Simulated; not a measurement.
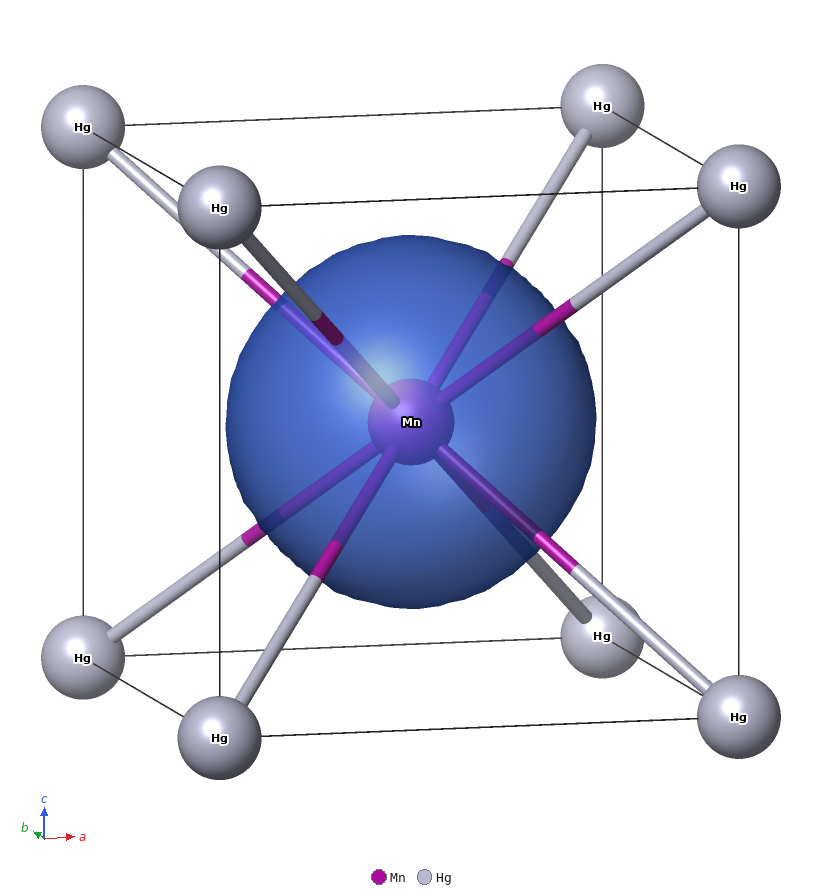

The picture shows: MnHg. Isosurfaces of the spin density (up minus down) at +0.08 (blue) and −0.08 e/Å³ (red), seen slightly off an axis. Sticks mark near contacts.

Space group Pm-3m; spin-polarised.

Computed with DFT PBEsol, scalar-relativistic, plane waves, PAW.

In a PAW calculation such maps are meaningful between the atoms, not at the nuclei.

**Where is the spin, and how is it ordered?**

The largest spin moments sit on Mn: +3.7 μB in one cell of 2 atoms: parallel main moments, as the calculation's own cell holds one site of this kind. The cell of the calculation (2 atoms) carries 3.7 μB of net spin moment. Only one sign reaches the isovalue.

Cost: a run of the PBEsol cell relaxation behind this (2 atoms in its input) took 2.8 min of wall time on one thread of Arm Neoverse V1, with a peak memory of 0.61 GiB. The host was shared with other jobs. The program was a development build.
